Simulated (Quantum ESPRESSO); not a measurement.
System: LiF (space group Fm-3m).

Computed with Quantum ESPRESSO 7.5: plane-wave DFT, no spin polarisation; energies at scaled volumes of the given cell, shape and fractions fixed, counted from the fit's minimum, third-order Birch-Murnaghan fit. All runs: no spin polarisation.

- k mesh: 11×11×11
- occupations: Fermi–Dirac
- smearing width: 0.05 eV
- wave cutoff: 1143 eV
- density cutoff: 4572 eV

Settings that differ: rev-vdW-DF2: potentials PseudoDojo-0.4.1-SR-PBE-standard; PBEsol: potentials PseudoDojo-0.4.1-SR-PBEsol-standard.

Predict the pressure against volume, with one curve for each functional. The cases: rev-vdW-DF2; PBEsol.

The fitted equilibrium volumes, smallest first, are PBEsol 8.007, rev-vdW-DF2 8.227 Å³/atom. The fitted bulk moduli, smallest first, are rev-vdW-DF2 69.5, PBEsol 72.9 GPa. For rev-vdW-DF2, the pressure falls from 5.51 GPa at volume 7.6790 Å³/atom to −3.21 GPa at 8.6593 Å³/atom, and changes sign near 8.23 Å³/atom. For PBEsol, the pressure falls from 3.32 GPa at volume 7.6790 Å³/atom to −4.85 GPa at 8.6593 Å³/atom, and changes sign near 8.01 Å³/atom.

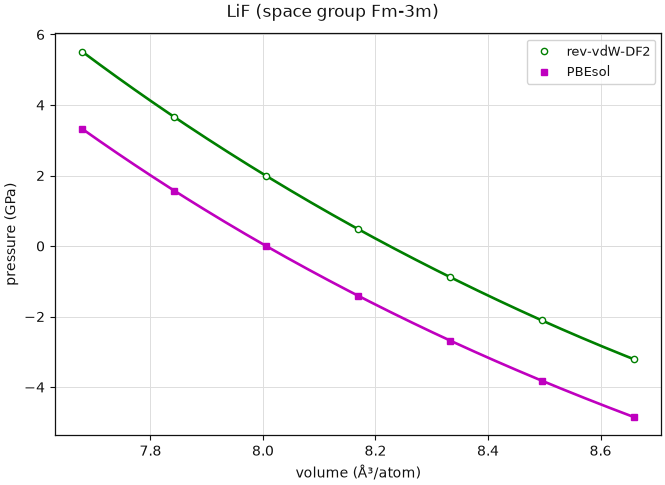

Note: potentials made for another functional (rev-vdW-DF2).

Wall times with 2 atoms in the input: PBEsol single point (7 runs), 6.7 to 13 s each; PBEsol equation of state, 55 s; rev-vdW-DF2 single point (6 runs), 59 to 64 s each; rev-vdW-DF2 equation of state, 7 min. They ran on one thread of Arm Neoverse V1 or Arm Neoverse V2. The times give a sense of scale, and aren't a controlled comparison. The hosts were shared with other jobs.
